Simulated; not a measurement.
**ZrO2: a changed input and its effect**

System: ZrO2 (P4₂/nmc, 6 atoms in the cell).
Method of run 1: DFT r2SCAN, scalar-relativistic, plane waves, PAW, no spin polarisation.

The structure derives from a Materials Project entry. Text and figures count atoms from 1; the logs count them from 0 in places.

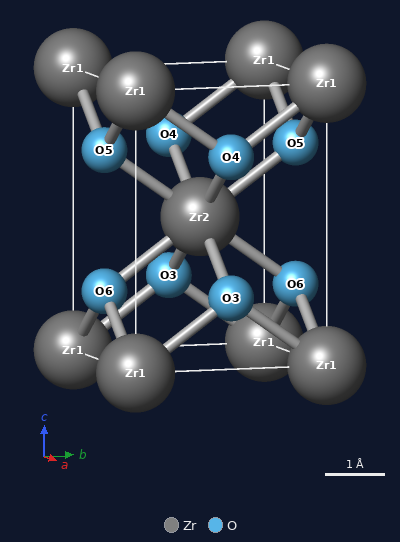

The structure as given in the input (ball-and-stick view of the cell of the calculation, seen slightly off an axis; atoms are numbered from 1 in the order of the input). An atom can appear more than once, as a periodic image. Near neighbours in the periodic cell (some may lie outside the picture): Zr has 8 O at 2.10 Å; O has 4 Zr at 2.10 Å.

## The input, run 1
```yaml
crystal:
  lattice:
    - [3.4296363386, 0.0, 0.0]
    - [0.0, 3.4296363386, 0.0]
    - [0.0, 0.0, 4.8503116854]
  atoms:
    - { symbol: Zr, position: [0.0, 0.0, 0.0] }
    - { symbol: Zr, position: [0.5, 0.5, 0.5] }
    - { symbol: O, position: [0.0, 0.5, 0.2512737249] }
    - { symbol: O, position: [0.0, 0.5, 0.7512737249] }
    - { symbol: O, position: [0.5, 0.0, 0.7487262751] }
    - { symbol: O, position: [0.5, 0.0, 0.2487262751] }
basis:
  ecutwfc: 500
kpoints:
  mp_grid: { grid: [8, 8, 6] }
  band_path: { path: [VBM, CBM], npoints: 2 }
hamiltonian:
  xc: r2scan
scf:
  occupations: { method: gaussian, width: 0.02 }
output:
  forces: true
  stress: true
  eigenvalues: true
checkpoint:
  read: start.run
  write: ck
  compress: false
  write_wavefunctions: false
  write_every: 100000
```

Launched with:
```bash
dft run input.yaml --threads 1 --pin off --max-ram 2560MiB --backend cpu --events-out ev --progress --plain --runs-dir out
```

Hardware: 1 thread of Arm Neoverse V1, 24 GiB of memory available, shared host.

## Output, shortened to warnings, some set-up lines, iterations and results (run 1)
```
Basis set: ecut = 500 eV, 1465 PW (Γ), exchange–correlation on 108×108×144 points (64 copies of the dense FFT grid, shifted against one another)
Symmetry: 16 space group operations
k-points: 60 of 384
Initial density: read from a saved state, or passed on in memory by an earlier SCF of this step, an earlier step, the calling program or the single point that the run made first
[...]
SCF iter   1: F=—  HF=-10674.897026 eV  |F-HF|=—  |Δ(HF+E_count)|=         —  Δρ=3.76e-7  dr2=2.56e-11  dr2_τ=1.21e-11  ethr=6.43e-9  ⟨swp⟩=3.9  Hψ=13431  notcnv=0
SCF iter   2: F=-10674.897026 eV  HF=-10674.897026 eV  |F-HF|=5.46e-12  |Δ(HF+E_count)|=   1.75e-8  Δρ=2.35e-7  dr2=9.06e-12  dr2_τ=8.01e-12  ethr=1.00e-12  ⟨swp⟩=6.0  …
SCF 1 converged in 2 iterations: F = -10674.897026 eV  dr2 = 9.06e-12
NSCF: frozen V_eff on 40 k-points
NSCF: frozen V_eff on 40 k-points
NSCF: frozen V_eff on 40 k-points
NSCF: frozen V_eff on 28 k-points
NSCF: frozen V_eff on 30 k-points
NSCF: frozen V_eff on 10 k-points
NSCF: frozen V_eff on 10 k-points
NSCF: frozen V_eff on 10 k-points
NSCF: frozen V_eff on 5 k-points
NSCF: frozen V_eff on 3 k-points
SCF converged after 2 iterations
Free energy (F): -10674.897026 eV
Harris-Foulkes:  -10674.897026 eV  (|F-HF|=5.46e-12)
Internal energy: -10674.897026 eV  (E = F + TS)
E sigma→0 (E₀):  -10674.897026 eV
Fermi energy:    16.494752 eV
--- Per-component energies (eV) ---
  E_band       = -42.633842
  E_kinetic    = 1409.599086
  E_local      = -2056.953088  (includes V_loc(G=0)·N_el)
  E_nonlocal   = 340.121199
  E_hartree    = 692.746800
  E_xc         = -619.007442
  E_vxc        = -863.417326  (∫ρ·V_xc dr)
  E_paw        = -6582.215388  (= ΣΔE_a)
  E_vpaw       = -309.128643  (= ΣTr[D̂ρ^β])
  E_aug_tail   = 0.003835  (compensation charges beyond the density's cutoff)
  E_vtau       = 51.647544  (kinetic-family band-sum trace: ∫τ·v_τ [+ j·A + Jᵃ·Aᵃ] dr)
  E_ewald      = -3858.734781
  E_core_change = -0.457247  (= ΣΔE_core)
  E_smearing   = -0.000000  (= −TS)
  E_closure    = -0.000000  (closes the sum)
  Σ components = -10674.897026   (vs F -10674.897026, Δ=0.00e0)
--- Forces (eV/Å), atoms counted from 1 ---
  atom   1  Zr     0.00000000     0.00000000    -0.00000000
  atom   2  Zr    -0.00000000     0.00000000     0.00000000
  atom   3  O      0.00000000     0.00000000    -0.00153956
  atom   4  O     -0.00000000     0.00000000    -0.00153956
  atom   5  O      0.00000000     0.00000000     0.00153956
  atom   6  O     -0.00000000     0.00000000     0.00153956
  max |Σ_I F_I| component: 3.90e-18 eV/Å
--- Stress (GPa, compression-positive) ---
       49.997779       0.000000      -0.000000
        0.000000      49.997779       0.000000
       -0.000000       0.000000      49.996084
  P = ⅓ Tr σ = 49.9972 GPa (499.972 kbar)
```

The input of run 2 differs as follows (lines with − go, lines with + come):
```diff
-    - [3.4296363386, 0.0, 0.0]
-    - [0.0, 3.4296363386, 0.0]
-    - [0.0, 0.0, 4.8503116854]
+    - [3.3422505301, 0.0, 0.0]
+    - [0.0, 3.3422505301, 0.0]
+    - [0.0, 0.0, 4.7266730624]
-    - { symbol: O, position: [0.0, 0.5, 0.2512737249] }
-    - { symbol: O, position: [0.0, 0.5, 0.7512737249] }
-    - { symbol: O, position: [0.5, 0.0, 0.7487262751] }
-    - { symbol: O, position: [0.5, 0.0, 0.2487262751] }
+    - { symbol: O, position: [0.0, 0.5, 0.2500437871] }
+    - { symbol: O, position: [0.0, 0.5, 0.7500437871] }
+    - { symbol: O, position: [0.5, 0.0, 0.7499562129] }
+    - { symbol: O, position: [0.5, 0.0, 0.2499562129] }
```

What does this change do to the results?

With the same functional and potentials, run 2 lies 304.4 meV per atom higher. The gap on the mesh goes from 4.31 to 4.52 eV. The pressure goes from 50.00 to 89.99 GPa. The volume per atom goes from 9.51 to 8.80 Å³. The plane waves at Γ go from 1465 to 1337.

## Output, shortened to warnings, some set-up lines, iterations and results (run 2)
```
Basis set: ecut = 500 eV, 1337 PW (Γ), exchange–correlation on 100×100×144 points (64 copies of the dense FFT grid, shifted against one another)
Symmetry: 16 space group operations
k-points: 60 of 384
Initial density: read from a saved state, or passed on in memory by an earlier SCF of this step, an earlier step, the calling program or the single point that the run made first
[...]
SCF iter   1: F=—  HF=-10673.070678 eV  |F-HF|=—  |Δ(HF+E_count)|=         —  Δρ=4.92e-7  dr2=4.87e-11  dr2_τ=1.79e-11  ethr=5.28e-9  ⟨swp⟩=4.1  Hψ=13633  notcnv=0
SCF iter   2: F=-10673.070678 eV  HF=-10673.070678 eV  |F-HF|=0.00e0  |Δ(HF+E_count)|=   1.50e-7  Δρ=1.78e-7  dr2=3.64e-12  dr2_τ=1.32e-11  ethr=1.00e-12  ⟨swp⟩=6.1  Hψ=6928  …
SCF 1 converged in 2 iterations: F = -10673.070678 eV  dr2 = 3.64e-12
NSCF: frozen V_eff on 40 k-points
NSCF: frozen V_eff on 40 k-points
NSCF: frozen V_eff on 40 k-points
NSCF: frozen V_eff on 31 k-points
NSCF: frozen V_eff on 12 k-points
NSCF: frozen V_eff on 27 k-points
NSCF: frozen V_eff on 15 k-points
NSCF: frozen V_eff on 10 k-points
NSCF: frozen V_eff on 3 k-points
SCF converged after 2 iterations
Free energy (F): -10673.070678 eV
Harris-Foulkes:  -10673.070678 eV  (|F-HF|=0.00e0)
Internal energy: -10673.070678 eV  (E = F + TS)
E sigma→0 (E₀):  -10673.070678 eV
Fermi energy:    18.070403 eV
--- Per-component energies (eV) ---
  E_band       = 26.433334
  E_kinetic    = 1428.857245
  E_local      = -1936.502231  (includes V_loc(G=0)·N_el)
  E_nonlocal   = 341.227090
  E_hartree    = 661.085918
  E_xc         = -623.433403
  E_vxc        = -869.723732  (∫ρ·V_xc dr)
  E_paw        = -6584.203822  (= ΣΔE_a)
  E_vpaw       = -311.366127  (= ΣTr[D̂ρ^β])
  E_aug_tail   = 0.004088  (compensation charges beyond the density's cutoff)
  E_vtau       = 51.765194  (kinetic-family band-sum trace: ∫τ·v_τ [+ j·A + Jᵃ·Aᵃ] dr)
  E_ewald      = -3959.648316
  E_core_change = -0.457247  (= ΣΔE_core)
  E_smearing   = -0.000000  (= −TS)
  E_closure    = -0.000000  (closes the sum)
  Σ components = -10673.070678   (vs F -10673.070678, Δ=0.00e0)
--- Forces (eV/Å), atoms counted from 1 ---
  atom   1  Zr     0.00000000     0.00000000     0.00000000
  atom   2  Zr     0.00000000     0.00000000     0.00000000
  atom   3  O      0.00000000     0.00000000    -0.00052199
  atom   4  O      0.00000000     0.00000000    -0.00052199
  atom   5  O      0.00000000     0.00000000     0.00052199
  atom   6  O      0.00000000     0.00000000     0.00052199
  max |Σ_I F_I| component: 0.00e0 eV/Å
--- Stress (GPa, compression-positive) ---
       89.991680       0.000000       0.000000
        0.000000      89.991680       0.000000
        0.000000       0.000000      89.989187
  P = ⅓ Tr σ = 89.9908 GPa (899.908 kbar)
```

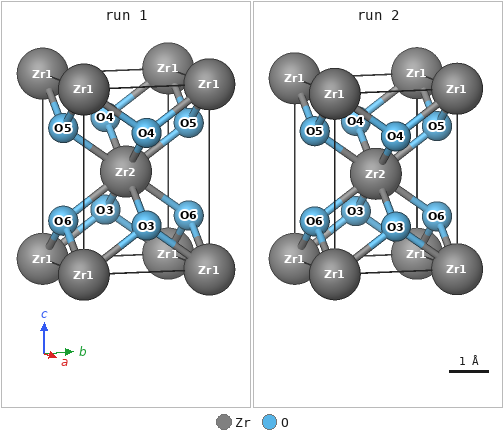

The two input geometries at one scale (ball-and-stick view of the cell of the calculation, seen slightly off an axis). The largest moves relative to the cell, 0.006 Å, are those of O3, O4, O5 and O6. Zr stays in place. The drawn cell changes as follows: a = b 3.430 → 3.342 Å (−2.5 %), c 4.850 → 4.727 Å (−2.5 %); the volume changes by −7.5 %. Among the contacts that change: Zr1–O3 2.104 → 2.047 Å.

## The two runs side by side

| quantity | run 1 | run 2 |
| --- | --- | --- |
| outcome | converged | converged |
| free energy per atom (eV) | −1779.1495 | −1778.8451 |
| gap on the mesh (eV) | 4.31 | 4.52 |
| pressure (GPa) | 50.00 | 89.99 |
| volume per atom (Å³) | 9.51 | 8.80 |
| largest force (eV/Å) | 0.002 | 0.001 |
| irreducible k-points | 60 | 60 |
| plane waves at Γ | 1465 | 1337 |
| wall time (shared host) | 29 s | 27 s |

For run 1: The cell is under a pressure of 50 GPa at this level, so it is not at its volume of zero pressure. For run 2: The cell is under a pressure of 90 GPa at this level, so it is not at its volume of zero pressure.
